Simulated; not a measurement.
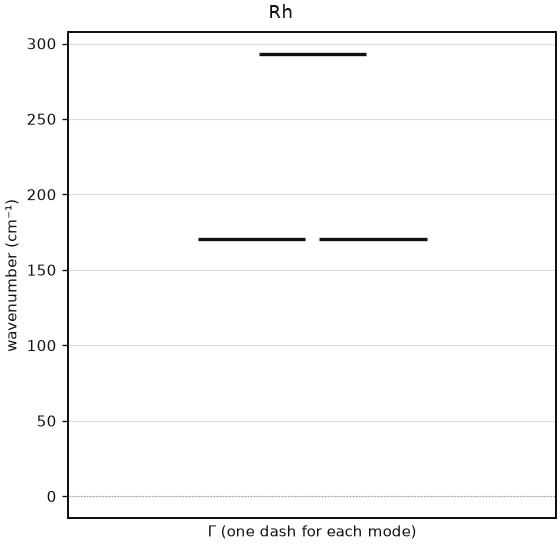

The picture above shows the zone-centre optical phonon frequencies (the three acoustic modes are left out) for Rh, space group P6_3/mmc (No. 194).

The given structure:
```yaml
crystal:
  lattice:
    - [2.62571, 0.00000, 0.00000]
    - [-1.31285, 2.27393, 0.00000]
    - [0.00000, 0.00000, 4.23807]
  atoms:
    - { symbol: Rh, position: [0.66667, 0.33333, 0.75000] }
    - { symbol: Rh, position: [0.33333, 0.66667, 0.25000] }
```

Calculation: harmonic phonon frequencies at the zone centre with atoms at rest in the given cell, without the long-range term of polar modes, the three translations left out, imaginary frequencies are negative; plane waves with PAW datasets, Γ-centred k mesh. Level: LDA, no spin polarisation.

- wave cutoff: 420 eV
- k mesh: 18×18×10
- occupations: Fermi–Dirac
- smearing width: 0.15 eV
- pressure: 18 GPa
- phonon method: linear response

What do the frequencies say about stability?

No frequency is imaginary, so the structure is stable to these displacements (zone-boundary modes weren't tested here).

Where does the highest mode lie?

The highest mode lies at 292.8 cm⁻¹.

List the optical modes with their degeneracies.

170.2 (×2), 292.8 cm⁻¹.

Keep in mind: metal sensitive to the k mesh.

The LDA phonon run behind this took 37 s (wall time) on one thread of Intel Xeon 6975P-C (Granite Rapids), with a peak memory of 1.1 GiB. The command was `dft run input.yaml --threads 1 --pin off --max-ram 3072MiB --backend cpu --events-out ev --progress --plain --runs-dir out`. The host was shared, and the program was a development build.
